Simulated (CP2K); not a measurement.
Run report: HBr, single-point calculation

- system: HBr (I4/mmm, 2 atoms in the cell)
- method: with the settings of its input (CP2K 2026.2)

The structure derives from an entry of the Crystallography Open Database. The geometry comes from this level: r2scan-rvv10. It belongs to a series of runs on one base structure; here: CUTOFF = 1000.

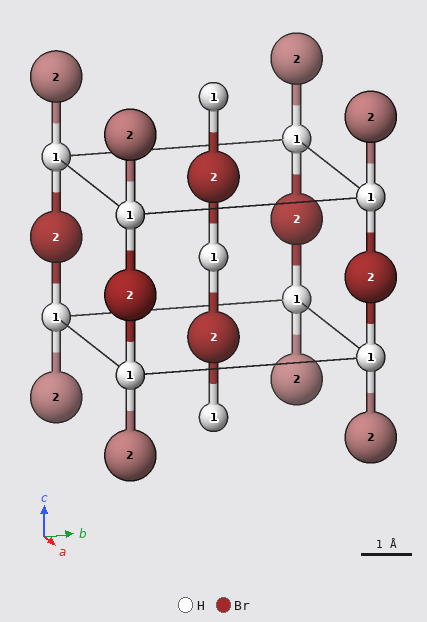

**Figure 1.** The input geometry (ball-and-stick view of the cell 2 times as large as that of the calculation, set on its symmetry axes, seen slightly off an axis; neighbours outside the cell are drawn fainter; atoms are numbered from 1 in the order of the input). Near neighbours in the crystal (not all of them lie inside the picture): H has 2 Br at 1.67 Å; Br has 2 H at 1.67 Å.

### Results in brief

- outcome: converged
- space group (tolerance 0.01 Å): I4/mmm (139)
- electrons treated: 8
- free energy: −380.5734 eV
- band gap: 1.18 eV
- pressure: 1.99 GPa
- largest force (length of the vector): under 0.001 eV/Å
- hardware: 2 threads of Arm Neoverse V1, 112 GiB of memory available, shared host
- wall time: 6.3 s (CPU time 11 s)
- peak memory: 0.45 GiB

### Remarks

Settings noted for this run: CUTOFF = 1000.

### Input
```
&GLOBAL
 PROJECT run
 RUN_TYPE ENERGY_FORCE
 PRINT_LEVEL LOW
&END GLOBAL
&FORCE_EVAL
 METHOD QS
 STRESS_TENSOR ANALYTICAL
 &DFT
  BASIS_SET_FILE_NAME BASIS_MOLOPT
  POTENTIAL_FILE_NAME GTH_POTENTIALS
  &QS
   EXTRAPOLATION USE_GUESS
  &END QS
  &MGRID
   CUTOFF 1000
   REL_CUTOFF 50
  &END MGRID
  &XC
   &XC_FUNCTIONAL PBE
   &END XC_FUNCTIONAL
  &END XC
  &KPOINTS
   SCHEME MONKHORST-PACK 5 5 5
   SYMMETRY F
   FULL_GRID F
  &END KPOINTS
  &SCF
   ADDED_MOS 8
   EPS_SCF 1e-6
   MAX_SCF 80
   &DIAGONALIZATION
   &END DIAGONALIZATION
   &MIXING
    METHOD BROYDEN_MIXING
    ALPHA 0.3
   &END MIXING
   &SMEAR
    METHOD FERMI_DIRAC
    ELECTRONIC_TEMPERATURE [K] 232
   &END SMEAR
   &PRINT
    &ITERATION_INFO
    &END ITERATION_INFO
   &END PRINT
  &END SCF
  &PRINT
   &BAND_STRUCTURE
    FILE_NAME bands.bs
    ADDED_MOS 6
    &KPOINT_SET
     UNITS B_VECTOR
     SPECIAL_POINT 0.00000000 0.00000000 0.00000000
     NPOINTS 0
    &END KPOINT_SET
    &KPOINT_SET
     UNITS B_VECTOR
     SPECIAL_POINT 0.49999305 0.49999652 -0.00000348
     NPOINTS 0
    &END KPOINT_SET
    &KPOINT_SET
     UNITS B_VECTOR
     SPECIAL_POINT -0.00001390 0.49999305 -0.50000695
     NPOINTS 0
    &END KPOINT_SET
    &KPOINT_SET
     UNITS B_VECTOR
     SPECIAL_POINT 0.00000000 -0.35780097 -0.35780097
     NPOINTS 0
    &END KPOINT_SET
    &KPOINT_SET
     UNITS B_VECTOR
     SPECIAL_POINT -0.00001390 0.35779402 -0.64220598
     NPOINTS 0
    &END KPOINT_SET
    &KPOINT_SET
     UNITS B_VECTOR
     SPECIAL_POINT 0.49999305 0.24999652 -0.25000348
     NPOINTS 0
    &END KPOINT_SET
    &KPOINT_SET
     UNITS B_VECTOR
     SPECIAL_POINT -0.00000695 -0.00000348 -0.50000348
     NPOINTS 0
    &END KPOINT_SET
    &KPOINT_SET
     UNITS B_VECTOR
     SPECIAL_POINT -0.50000000 0.10937500 -0.39062500
     NPOINTS 0
    &END KPOINT_SET
    &KPOINT_SET
     UNITS B_VECTOR
     SPECIAL_POINT -0.50000000 0.00000000 -0.50000000
     NPOINTS 0
    &END KPOINT_SET
   &END BAND_STRUCTURE
  &END PRINT
 &END DFT
 &SUBSYS
  &CELL
   A 5.08280638 0.00000000 0.00000000
   B 2.54136786 3.04035521 0.00000000
   C 2.54143852 -1.20831295 2.78993541
  &END CELL
  &COORD
   SCALED
   H 0.00000000 -0.00000000 -0.00000000
   Br 0.50000000 0.50000000 0.50000000
  &END COORD
  &KIND H
   BASIS_SET DZVP-MOLOPT-SR-GTH
   POTENTIAL GTH-PBE
  &END KIND
  &KIND Br
   BASIS_SET DZVP-MOLOPT-SR-GTH
   POTENTIAL GTH-PBE
  &END KIND
 &END SUBSYS
 &PRINT
  &STRESS_TENSOR
  &END STRESS_TENSOR
  &FORCES
  &END FORCES
 &END PRINT
&END FORCE_EVAL
```

Launched with:
```bash
cp2k.psmp -i run.inp
```

### Log
```
CP2K| version string:                                       CP2K version 2026.2
 CP2K|            -lib tblite libvori libbqb
 CP2K| Input file name                                                   run.inp

 GLOBAL| Force Environment number                                              1
 GLOBAL| Cholesky decomposition library                                ScaLAPACK
 GLOBAL| Direct generalized diagonalization requested                          F
 GLOBAL| Matrix multiplication library                                 ScaLAPACK

 GENERATE|  Preliminary Number of Bonds generated:                             0
 GENERATE|  Achieved consistency in connectivity generation.

 *******************************************************************************
 *******************************************************************************
 **                                                                           **
 **     #####                         ##              ##                      **
 **    ##   ##            ##          ##              ##                      **
 **   ##     ##                       ##            ######                    **
 **   ##     ##  ##   ##  ##   #####  ##  ##   ####   ##    #####    #####    **
 **   ##     ##  ##   ##  ##  ##      ## ##   ##      ##   ##   ##  ##   ##   **
 **   ##  ## ##  ##   ##  ##  ##      ####     ###    ##   ######   ######    **
 **    ##  ###   ##   ##  ##  ##      ## ##      ##   ##   ##       ##        **
 **     #######   #####   ##   #####  ##  ##  ####    ##    #####   ##        **
 **           ##                                                    ##        **
 **                                                                           **
 **                                                ... make the atoms dance   **
 **                                                                           **
 **                      J. Chem. Phys. 152, 194103 (2020)                    **
 **                                                                           **
 *******************************************************************************

 TOTAL NUMBERS AND MAXIMUM NUMBERS

  Total number of            - Atomic kinds:                                   2
                             - Atoms:                                          2
                             - Shell sets:                                     2
                             - Shells:                                         8
                             - Primitive Cartesian functions:                  9
                             - Cartesian basis functions:                     19
                             - Spherical basis functions:                     18

  Maximum angular momentum of- Orbital basis functions:                        2
                             - Local part of the GTH pseudopotential:          2
                             - Non-local part of the GTH pseudopotential:      4

 SCF PARAMETERS         Density guess:                                    ATOMIC
                        --------------------------------------------------------
                        max_scf:                                              80
                        max_scf_history:                                       0
                        max_diis:                                              4
                        --------------------------------------------------------
                        eps_scf:                                        1.00E-06
                        eps_scf_history:                                0.00E+00
                        eps_diis:                                       1.00E-01
                        eps_eigval:                                     1.00E-05
                        --------------------------------------------------------
                        level_shift [a.u.]:                             0.000000
                        added MOs                                         8    0
                        --------------------------------------------------------
                        Mixing method:                            BROYDEN_MIXING
                                                charge density mixing in g-space
                        --------------------------------------------------------
                        Smear method:                                FERMI_DIRAC
                        Electronic temperature [K]:                        232.0
                        Electronic temperature [a.u.]:                  7.35E-04
                        Accuracy threshold:                             1.00E-10
                        --------------------------------------------------------
                        No outer SCF

 Extrapolation method: initial_guess

 Number of electrons:                                                          8
 Number of occupied orbitals:                                                  4
 Number of molecular orbitals:                                                12

 Number of orbital functions:                                                 18
 Number of independent orbital functions:                                     18

 SCF WAVEFUNCTION OPTIMIZATION

  ------------------------------------------------------------------------------
     1 NoMix/Diag. 0.30E+00    0.4     0.72658448       -13.9299136851 -1.39E+01
     2 Broy./Diag. 0.30E+00    0.5     0.06420505       -13.9729649565 -4.31E-02
     3 Broy./Diag. 0.30E+00    0.6     0.08836806       -14.0022907640 -2.93E-02
     4 Broy./Diag. 0.30E+00    0.6     0.01328353       -14.0253913499 -2.31E-02
     5 Broy./Diag. 0.30E+00    0.6     0.00193475       -13.9871663884  3.82E-02
     6 Broy./Diag. 0.30E+00    0.6     0.00052183       -13.9851825482  1.98E-03
     7 Broy./Diag. 0.30E+00    0.6     0.00001514       -13.9858766605 -6.94E-04
     8 Broy./Diag. 0.30E+00    0.6     0.00003111       -13.9858542888  2.24E-05
     9 Broy./Diag. 0.30E+00    0.6     0.00000068       -13.9858102179  4.41E-05

  *** SCF run converged in     9 steps ***

  Electronic density on regular grids:         -8.0000000000        0.0000000000
  Core density on regular grids:                7.9999999988       -0.0000000012
  Total charge density on r-space grids:       -0.0000000011
  Total charge density g-space grids:          -0.0000000011

  Overlap energy of the core charge distribution:               0.00000002102544
  Self energy of the core charge distribution:                -29.05576355270945
  Core Hamiltonian energy:                                      6.66770550351032
  Hartree energy:                                              11.34370727802132
  Exchange-correlation energy:                                 -2.94145946774284
  Electronic entropic energy:                                  -0.00000000000000
  Fermi energy:                                                -0.01917397014468

  Total energy:                                               -13.98581021789521
  Total energy (extrapolated to T->0):                        -13.98581021789521

 KPOINTS| Band Structure Calculation
 KPOINTS| Number of k-point sets                                               9
 KPOINTS| Number of added MOs/bands                                            6
 KPOINTS| Number of k-points in set    1                                       1
 KPOINTS| In units of b-vector [2pi/Bohr]
 KPOINTS| Special point     1 not specifi     0.000000     0.000000     0.000000
 KPOINTS| Time for k-point line                                            0.002
 KPOINTS| Number of k-points in set    2                                       1
 KPOINTS| In units of b-vector [2pi/Bohr]
 KPOINTS| Special point     1 not specifi     0.499993     0.499997    -0.000003
 KPOINTS| Time for k-point line                                            0.002
 KPOINTS| Number of k-points in set    3                                       1
 KPOINTS| In units of b-vector [2pi/Bohr]
 KPOINTS| Special point     1 not specifi    -0.000014     0.499993    -0.500007
 KPOINTS| Time for k-point line                                            0.002
 KPOINTS| Number of k-points in set    4                                       1
 KPOINTS| In units of b-vector [2pi/Bohr]
 KPOINTS| Special point     1 not specifi     0.000000    -0.357801    -0.357801
 KPOINTS| Time for k-point line                                            0.002
 KPOINTS| Number of k-points in set    5                                       1
 KPOINTS| In units of b-vector [2pi/Bohr]
 KPOINTS| Special point     1 not specifi    -0.000014     0.357794    -0.642206
 KPOINTS| Time for k-point line                                            0.002
 KPOINTS| Number of k-points in set    6                                       1
 KPOINTS| In units of b-vector [2pi/Bohr]
 KPOINTS| Special point     1 not specifi     0.499993     0.249997    -0.250003
 KPOINTS| Time for k-point line                                            0.002
 KPOINTS| Number of k-points in set    7                                       1
 KPOINTS| In units of b-vector [2pi/Bohr]
 KPOINTS| Special point     1 not specifi    -0.000007    -0.000003    -0.500003
 KPOINTS| Time for k-point line                                            0.002
 KPOINTS| Number of k-points in set    8                                       1
 KPOINTS| In units of b-vector [2pi/Bohr]
 KPOINTS| Special point     1 not specifi    -0.500000     0.109375    -0.390625
 KPOINTS| Time for k-point line                                            0.002
 KPOINTS| Number of k-points in set    9                                       1
 KPOINTS| In units of b-vector [2pi/Bohr]
 KPOINTS| Special point     1 not specifi    -0.500000     0.000000    -0.500000
 KPOINTS| Time for k-point line                                            0.002

 ENERGY| Total FORCE_EVAL ( QS ) energy [hartree]            -13.985813613320865

 FORCES| Atomic forces [hartree/bohr]
 FORCES|   Atom     x               y               z               |f|
 FORCES|      1 -1.31269911E-16  6.09651814E-17  5.03395964E-16   5.23790072E-16
 FORCES|      2 -1.53912968E-14  6.97167111E-15  2.75770238E-15   1.71201968E-14
 FORCES| Sum    -1.55225667E-14  7.03263629E-15  3.26109834E-15
 FORCES| Total atomic force                                       1.73505854E-14

 STRESS| Analytical stress tensor [bar]
 STRESS|                        x                   y                   z
 STRESS|      x        1.35928119283E+04   1.16284328150E+00  -4.15251778491E-01
 STRESS|      y        1.16284328150E+00   1.92506330646E+04   8.61778898132E+03
 STRESS|      z       -4.15251778491E-01   8.61778898132E+03   2.67153074394E+04
 STRESS| 1/3 Trace                                             1.98529174774E+04
 STRESS| Determinant                                           5.98111305044E+12

 STRESS| Eigenvectors and eigenvalues of the analytical stress tensor [bar]
 STRESS|                        1                   2                   3
 STRESS| Eigenvalues   1.35909080187E+04   1.35935681879E+04   3.23742762257E+04
 STRESS|      x          -0.533190136580      0.845995436166      0.000015503371
 STRESS|      y           0.707163798782      0.445681189979      0.548896746749
 STRESS|      z          -0.464357233115     -0.292677294791      0.835890160947
```
